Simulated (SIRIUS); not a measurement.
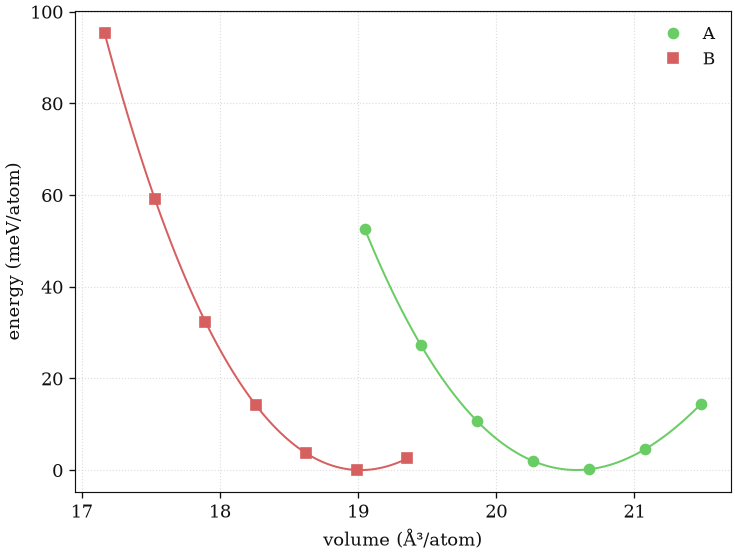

The figure compares two calculations of the energy against volume, each curve from its own zero. The first is for PtS₂, space group P-3m1 (No. 164).

The cell holds 3 atoms.

Computed with SIRIUS 7.12.0: plane-wave DFT, no spin polarisation; energies at scaled volumes of the given cell, shape and fractions fixed, counted from the fit's minimum, third-order Birch-Murnaghan fit. Level: PBEsol.

```tsv
setting	value
k mesh	9×9×5
occupations	Fermi–Dirac
smearing width	0.05 eV
potentials	dojo sr pbesol 0.4.1 standard
wave cutoff	1152 eV
density cutoff	4606 eV
```

In the second, S is replaced by Se on all its sites, which gives PtSe₂ in the same structure. The second calculation uses wave cutoff 1176.756 eV and k mesh 8×8×5.

**Which of A and B is the second calculation, and what did the change do?**

A. The equilibrium volume rises from 19.02 to 20.58 Å³/atom (+8.2 %) and the bulk modulus falls from 139 to 127 GPa (−8.6 %).

For both, limits of the calculation: spin-orbit coupling left out, heavy elements; shape and atomic fractions are frozen while scaling, which makes layered, chain and framework solids too stiff.

V0 and the bulk modulus come from third-order Birch–Murnaghan fits.

Of two timed runs behind this (PBEsol equation of state; inputs of 3 atoms), the shorter needed 4.8 min of wall time and the longer 7.4 min, on 4 threads of Intel Xeon Platinum 8375C (Ice Lake) or Intel Xeon Platinum 8488C (Sapphire Rapids). The hosts were shared with other jobs, which can slow a run.
